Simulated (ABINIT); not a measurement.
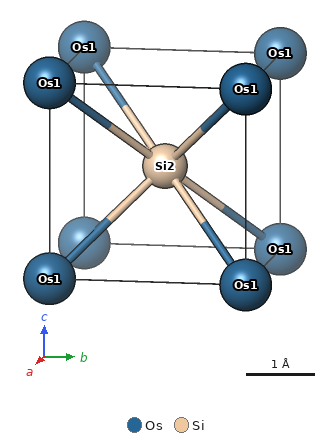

*The structure as given in the input (ball-and-stick view of the cell of the calculation, seen slightly off an axis; atoms are numbered from 1 in the order of the input).*

Near neighbours in the crystal (not all of them lie inside the picture): Os has 8 Si at 2.54 Å; Si has 8 Os at 2.54 Å.

## OsSi: geometry relaxation (part 1 of 2)

- system: OsSi (2 atoms in the cell)
- method: Kohn-Sham DFT of a periodic cell, PBE, spin-orbit coupling, JTH PAW PBE v2.0, no spin polarisation (ABINIT 10.8.3)

The structure derives from a Materials Project entry.

## Input
```
# Pseudopotentials
pp_dirpath "./"
pseudos "Os.GGA_PBE-JTH.xml, Si.GGA_PBE-JTH.xml"

# Structure
acell 2.937789 2.937789 2.937789 Angstrom
rprim
     1.0000000000     0.0000000000     0.0000000000
     0.0000000000     1.0000000000     0.0000000000
     0.0000000000     0.0000000000     1.0000000000
ntypat 2
znucl 76 14
natom 2
typat 1 2
chkprim 0
chksymtnons 0
tolsym 1.0e-6
xred
            0.0            0.0            0.0
            1/2            1/2            1/2

# Plane-wave basis
ecut 15.0
pawecutdg 30.0
pawxcdev 0
ecutsm 0.5

# k points
kptopt 4
ngkpt 7 7 7
nshiftk 1
shiftk 0.0 0.0 0.0

# Exchange and correlation
ixc 11

# Bands and occupations
nband 20
occopt 3
tsmear 0.05 eV

# Spin
nspinor 2
nspden 1
pawspnorb 1

# SCF cycle
nstep 80
tolvrs 1.0e-10

# Output
iomode 3
prteig 0
prtebands 0
prtwf 0
prtden 0

# Relaxation
ionmov 2
optcell 2
ntime 50
tolmxf 2.0e-5
dilatmx 1.08
```

Machine: 1 thread of Arm Neoverse V1, 24 GiB of memory available, shared host.

Launched with:
```bash
abinit run.abi > log 2>&1
```

## Output
```
.Version 10.8.3 of ABINIT
 Symmetries : space group P4 3 2 (#207); Bravais cP (primitive cubic)
================================================================================
 Values of the parameters that define the memory need of the present run
     intxc =       0    ionmov =       2      iscf =      17    lmnmax =      18
     lnmax =       6     mgfft =      24  mpssoang =       3    mqgrid =    3001
     natom =       2  nloc_mem =       2    nspden =       1   nspinor =       2
    nsppol =       1      nsym =      24    n1xccc =       1    ntypat =       2
    occopt =       3   xclevel =       2
       mpw =         619          nfft =       13824          nkpt =          21
 PAW method is used; the additional fine FFT grid is defined by:
   mgfftf=        30    nfftf =     27000
================================================================================
================================================================================

--------------------------------------------------------------------------------
------------- Echo of variables that govern the present computation ------------
--------------------------------------------------------------------------------
 -outvars: echo values of preprocessed input variables --------
            acell      5.5516166257E+00  5.5516166257E+00  5.5516166257E+00 Bohr
              amu      1.90200000E+02  2.80855000E+01
          chkprim           0
      chksymtnons           0
          dilatmx      1.08000000E+00
             ecut      1.50000000E+01 Hartree
           ecutsm      5.00000000E-01 Hartree
           ionmov           2
              ixc          11
           kptopt           4
         kptrlatt        7    0    0      0    7    0      0    0    7
          kptrlen      3.88613164E+01
            natom           2
            nband          20
            ngfft          24      24      24
          ngfftdg          30      30      30
             nkpt          21
          nspinor           2
            nstep          80
             nsym          24
            ntime          50
           ntypat           2
           occopt           3
          optcell           2
        pawcpxocc           2
        pawecutdg      3.00000000E+01 Hartree
        pawspnorb           1
         pawxcdev           0
           prtden           0
        prtebands           0
           prteig           0
            prtwf           0
          spgroup         207
           tolmxf      2.00000000E-05
           tolsym      1.00000000E-06
           tolvrs      1.00000000E-10
           tsmear      1.83746611E-03 Hartree
            typat      1  2
           useylm           1
           xangst      0.0000000000E+00  0.0000000000E+00  0.0000000000E+00
                       1.4688945000E+00  1.4688945000E+00  1.4688945000E+00
            xcart      0.0000000000E+00  0.0000000000E+00  0.0000000000E+00
                       2.7758083129E+00  2.7758083129E+00  2.7758083129E+00
             xred      0.0000000000E+00  0.0000000000E+00  0.0000000000E+00
                       5.0000000000E-01  5.0000000000E-01  5.0000000000E-01
            znucl       76.00000   14.00000

================================================================================

 chkinp: Checking input parameters for consistency.

================================================================================
== DATASET  1 ==================================================================

--- !DatasetInfo
iteration_state: {dtset: 1, }
dimensions: {natom: 2, nkpt: 21, mband: 20, nsppol: 1, nspinor: 2, nspden: 1, mpw: 619, }
cutoff_energies: {ecut:  15.0, pawecutdg:  30.0, }
electrons: {nelect:   1.20000000E+01, charge:   0.00000000E+00, occopt:   3.00000000E+00, tsmear:   1.83746611E-03, }
meta: {optdriver: 0, ionmov: 2, optcell: 2, iscf: 17, paral_kgb: 0, }
...

 Exchange-correlation functional for the present dataset will be:
  GGA: Perdew-Burke-Ernzerhof functional - ixc=11
  J.P.Perdew, K.Burke, M.Ernzerhof, PRL 77, 3865 (1996)

 Real(R)+Recip(G) space primitive vectors, cartesian coordinates (Bohr,Bohr^-1):
 R(1)=  5.5516166  0.0000000  0.0000000  G(1)=  0.1801277  0.0000000  0.0000000
 R(2)=  0.0000000  5.5516166  0.0000000  G(2)=  0.0000000  0.1801277  0.0000000
 R(3)=  0.0000000  0.0000000  5.5516166  G(3)=  0.0000000  0.0000000  0.1801277
 Unit cell volume ucvol=  1.7110331E+02 bohr^3
 Angles (23,13,12)=  9.00000000E+01  9.00000000E+01  9.00000000E+01 degrees

 Coarse grid specifications (used for wave-functions):

 getcut: wavevector=  0.0000  0.0000  0.0000  ngfft=  24  24  24
         ecut(hartree)=     17.496   => boxcut(ratio)=   2.29592

 getcut : COMMENT -
  Note that boxcut > 2.2 ; recall that boxcut=Gcut(box)/Gcut(sphere) = 2
  is sufficient for exact treatment of convolution.
  Such a large boxcut is a waste : you could raise ecut
  e.g. ecut=   23.056496 Hartrees makes boxcut=2

 Fine grid specifications (used for densities):

 getcut: wavevector=  0.0000  0.0000  0.0000  ngfft=  30  30  30
         ecut(hartree)=     34.992   => boxcut(ratio)=   2.02933

--- Pseudopotential description ------------------------------------------------
- pspini: atom type   1  psp file is ./Os.GGA_PBE-JTH.xml
 Pseudopotential format is: paw10
 basis_size (lnmax)=  6 (lmn_size= 18), orbitals=   0   0   1   1   2   2
 Spheres core radius: rc_sph= 2.51433382
 Shapefunction is SIN type: shapef(r)=[sin(pi*r/rshp)/(pi*r/rshp)]**2
 Radius for shape functions =  2.20742193
 Compensation charge density is not taken into account in XC energy/potential

- pspini: atom type   2  psp file is ./Si.GGA_PBE-JTH.xml
 Pseudopotential format is: paw10
 basis_size (lnmax)=  4 (lmn_size=  8), orbitals=   0   0   1   1
 Spheres core radius: rc_sph= 1.90944987
 Shapefunction is BESSEL type: shapef(r,l)=aa(1,l)*jl(q(1,l)*r)+aa(2,l)*jl(q(2,l)*r)
 Radius for shape functions =  1.60149249
 Compensation charge density is not taken into account in XC energy/potential

   4.48174630E+02                                ecore*ucvol(ha*bohr**3)
--------------------------------------------------------------------------------

================================================================================

=== [ionmov= 2] Broyden-Fletcher-Goldfarb-Shanno method (forces)
================================================================================

--- Iteration: ( 1/50) Internal Cycle: (1/1)
--------------------------------------------------------------------------------

---SELF-CONSISTENT-FIELD CONVERGENCE--------------------------------------------

--- !BeginCycle
iteration_state: {dtset: 1, itime: 1, icycle: 1, }
solver: {iscf: 17, nstep: 80, nline: 4, wfoptalg: 10, }
tolerances: {tolvrs: 1.00E-10, }
...

     iter   Etot(hartree)      deltaE(h)  residm     nres2
 ETOT  1  -19.783499566243    -1.978E+01 9.719E-02 6.238E+00
 ETOT  2  -19.787025704203    -3.526E-03 2.787E-02 5.603E-01
 ETOT  3  -19.783608005550     3.418E-03 5.177E-03 8.707E-02
 ETOT  4  -19.783457664617     1.503E-04 1.280E-03 3.728E-03
 ETOT  5  -19.783571166041    -1.135E-04 1.249E-03 3.465E-04
 ETOT  6  -19.783612485218    -4.132E-05 4.620E-04 1.417E-04
 ETOT  7  -19.783626863002    -1.438E-05 8.193E-04 1.774E-05
 ETOT  8  -19.783632777658    -5.915E-06 2.514E-04 2.131E-05
 ETOT  9  -19.783635077431    -2.300E-06 3.776E-04 7.330E-08
 ETOT 10  -19.783636047389    -9.700E-07 1.070E-04 3.735E-06
 ETOT 11  -19.783636434912    -3.875E-07 1.544E-04 8.135E-08
 ETOT 12  -19.783636598775    -1.639E-07 4.277E-05 4.761E-07
 ETOT 13  -19.783636666481    -6.771E-08 6.270E-05 2.385E-08
 ETOT 14  -19.783636695645    -2.916E-08 1.735E-05 1.559E-07
 ETOT 15  -19.783636707754    -1.211E-08 2.616E-05 1.615E-08
 ETOT 16  -19.783636713080    -5.326E-09 7.246E-06 2.954E-09
 ETOT 17  -19.783636715341    -2.261E-09 1.120E-05 4.348E-10
 ETOT 18  -19.783636716316    -9.749E-10 3.099E-06 8.446E-10
 ETOT 19  -19.783636717406    -1.090E-09 4.873E-06 1.631E-07
 ETOT 20  -19.783636718016    -6.097E-10 1.344E-06 2.442E-07
 ETOT 21  -19.783636718306    -2.902E-10 2.138E-06 2.846E-07
 ETOT 22  -19.783636717015     1.291E-09 1.287E-06 1.442E-09
 ETOT 23  -19.783636717069    -5.391E-11 2.003E-06 4.522E-10
 ETOT 24  -19.783636717074    -5.226E-12 1.297E-06 1.656E-11

 At SCF step   24       nres2   =  1.66E-11 < tolvrs=  1.00E-10 =>converged.

 Cartesian components of stress tensor (hartree/bohr^3)
  sigma(1 1)= -2.44923374E-04  sigma(3 2)=  0.00000000E+00
  sigma(2 2)= -2.44923374E-04  sigma(3 1)=  0.00000000E+00
  sigma(3 3)= -2.44923374E-04  sigma(2 1)=  0.00000000E+00

--- !ResultsGS
iteration_state: {dtset: 1, itime: 1, icycle: 1, }
comment   : Summary of ground state results
lattice_vectors:
- [  5.5516166,   0.0000000,   0.0000000, ]
- [  0.0000000,   5.5516166,   0.0000000, ]
- [  0.0000000,   0.0000000,   5.5516166, ]
lattice_lengths: [   5.55162,    5.55162,    5.55162, ]
lattice_angles: [ 90.000,  90.000,  90.000, ] # degrees, (23, 13, 12)
lattice_volume:   1.7110331E+02
convergence: {deltae: -5.226E-12, res2:  1.656E-11, residm:  1.297E-06, diffor: null, }
etotal    :  -1.97836367E+01
entropy   :   0.00000000E+00
fermie    :   4.07786484E-01
cartesian_stress_tensor: # hartree/bohr^3
- [ -2.44923374E-04,   0.00000000E+00,   0.00000000E+00, ]
- [  0.00000000E+00,  -2.44923374E-04,   0.00000000E+00, ]
- [  0.00000000E+00,   0.00000000E+00,  -2.44923374E-04, ]
pressure_GPa:   7.2059E+00
xred      :
- [  0.0000E+00,   0.0000E+00,   0.0000E+00, Os]
- [  5.0000E-01,   5.0000E-01,   5.0000E-01, Si]
cartesian_forces: # hartree/bohr
- [ -0.00000000E+00,  -0.00000000E+00,  -0.00000000E+00, ]
- [ -0.00000000E+00,  -0.00000000E+00,  -0.00000000E+00, ]
force_length_stats: {min:   0.00000000E+00, max:   0.00000000E+00, mean:   0.00000000E+00, }
...

 Integrated electronic density in atomic spheres:
 ------------------------------------------------
 Atom  Sphere_radius  Integrated_density
    1        2.51433          6.70625947
    2        1.90945          1.57019333

---OUTPUT-----------------------------------------------------------------------

 Cartesian coordinates (xcart) [bohr]
  0.00000000000000E+00  0.00000000000000E+00  0.00000000000000E+00
  2.77580831285225E+00  2.77580831285225E+00  2.77580831285225E+00
 Reduced coordinates (xred)
  0.00000000000000E+00  0.00000000000000E+00  0.00000000000000E+00
  5.00000000000000E-01  5.00000000000000E-01  5.00000000000000E-01
 Cartesian forces (fcart) [Ha/bohr]; max,rms= 0.00000E+00 0.00000E+00 (free atoms)
 -0.00000000000000E+00 -0.00000000000000E+00 -0.00000000000000E+00
 -0.00000000000000E+00 -0.00000000000000E+00 -0.00000000000000E+00
 Gradient of E wrt nuclear positions in reduced coordinates (gred)
  0.00000000000000E+00  0.00000000000000E+00  0.00000000000000E+00
  0.00000000000000E+00  0.00000000000000E+00  0.00000000000000E+00
 Scale of Primitive Cell (acell) [bohr]
  5.55161662570450E+00  5.55161662570450E+00  5.55161662570450E+00
 Real space primitive translations (rprimd) [bohr]
  5.55161662570450E+00  0.00000000000000E+00  0.00000000000000E+00
  0.00000000000000E+00  5.55161662570450E+00  0.00000000000000E+00
  0.00000000000000E+00  0.00000000000000E+00  5.55161662570450E+00
 Unitary Cell Volume (ucvol) [Bohr^3]=  1.71103306858433E+02
 Angles (23,13,12)= [degrees]
  9.00000000000000E+01  9.00000000000000E+01  9.00000000000000E+01
 Lengths [Bohr]
  5.55161662570450E+00  5.55161662570450E+00  5.55161662570450E+00
 Stress tensor in cartesian coordinates (strten) [Ha/bohr^3]
 -2.44923373717627E-04  0.00000000000000E+00  0.00000000000000E+00
  0.00000000000000E+00 -2.44923373717626E-04  0.00000000000000E+00
  0.00000000000000E+00  0.00000000000000E+00 -2.44923373717626E-04
 Total energy (etotal) [Ha]= -1.97836367170740E+01

--- Iteration: ( 2/50) Internal Cycle: (1/1)
--------------------------------------------------------------------------------

---SELF-CONSISTENT-FIELD CONVERGENCE--------------------------------------------

--- !BeginCycle
iteration_state: {dtset: 1, itime: 2, icycle: 1, }
solver: {iscf: 17, nstep: 80, nline: 4, wfoptalg: 10, }
tolerances: {tolvrs: 1.00E-10, }
...

     iter   Etot(hartree)      deltaE(h)  residm     nres2
 ETOT  1  -19.784010498420    -1.978E+01 3.615E-05 9.999E-02
 ETOT  2  -19.784283504452    -2.730E-04 3.398E-06 3.028E-02
 ETOT  3  -19.784134604098     1.489E-04 1.257E-05 1.788E-03
 ETOT  4  -19.784122931622     1.167E-05 2.248E-06 2.113E-04
 ETOT  5  -19.784122091573     8.400E-07 2.082E-06 1.577E-05
 ETOT  6  -19.784122098770    -7.197E-09 2.912E-06 9.184E-07
 ETOT  7  -19.784122104828    -6.058E-09 2.062E-06 2.859E-08
 ETOT  8  -19.784122108942    -4.114E-09 2.961E-06 2.033E-09
 ETOT  9  -19.784122110453    -1.511E-09 1.974E-06 4.248E-10
 ETOT 10  -19.784122110946    -4.925E-10 2.831E-06 4.708E-10
 ETOT 11  -19.784122111124    -1.784E-10 1.859E-06 2.683E-11

 At SCF step   11       nres2   =  2.68E-11 < tolvrs=  1.00E-10 =>converged.

 Cartesian components of stress tensor (hartree/bohr^3)
  sigma(1 1)= -1.55002356E-05  sigma(3 2)=  0.00000000E+00
  sigma(2 2)= -1.55002356E-05  sigma(3 1)=  0.00000000E+00
  sigma(3 3)= -1.55002356E-05  sigma(2 1)=  0.00000000E+00

--- !ResultsGS
iteration_state: {dtset: 1, itime: 2, icycle: 1, }
comment   : Summary of ground state results
lattice_vectors:
- [  5.5924082,   0.0000000,   0.0000000, ]
- [  0.0000000,   5.5924082,   0.0000000, ]
- [  0.0000000,   0.0000000,   5.5924082, ]
lattice_lengths: [   5.59241,    5.59241,    5.59241, ]
lattice_angles: [ 90.000,  90.000,  90.000, ] # degrees, (23, 13, 12)
lattice_volume:   1.7490274E+02
convergence: {deltae: -1.784E-10, res2:  2.683E-11, residm:  1.859E-06, diffor: null, }
etotal    :  -1.97841221E+01
entropy   :   0.00000000E+00
fermie    :   3.95651291E-01
cartesian_stress_tensor: # hartree/bohr^3
- [ -1.55002356E-05,   0.00000000E+00,   0.00000000E+00, ]
- [  0.00000000E+00,  -1.55002356E-05,   0.00000000E+00, ]
- [  0.00000000E+00,   0.00000000E+00,  -1.55002356E-05, ]
pressure_GPa:   4.5603E-01
xred      :
- [  0.0000E+00,   0.0000E+00,   0.0000E+00, Os]
- [  5.0000E-01,   5.0000E-01,   5.0000E-01, Si]
cartesian_forces: # hartree/bohr
- [ -0.00000000E+00,  -0.00000000E+00,  -0.00000000E+00, ]
- [ -0.00000000E+00,  -0.00000000E+00,  -0.00000000E+00, ]
force_length_stats: {min:   0.00000000E+00, max:   0.00000000E+00, mean:   0.00000000E+00, }
...

 Integrated electronic density in atomic spheres:
 ------------------------------------------------
 Atom  Sphere_radius  Integrated_density
    1        2.51433          6.66401591
    2        1.90945          1.52380162

---OUTPUT-----------------------------------------------------------------------
```

Time and hardware: the PBE cell relaxation with spin-orbit coupling behind this (2 atoms in its input) took 73 s on one thread of Arm Neoverse V1. The machine was shared with other jobs.
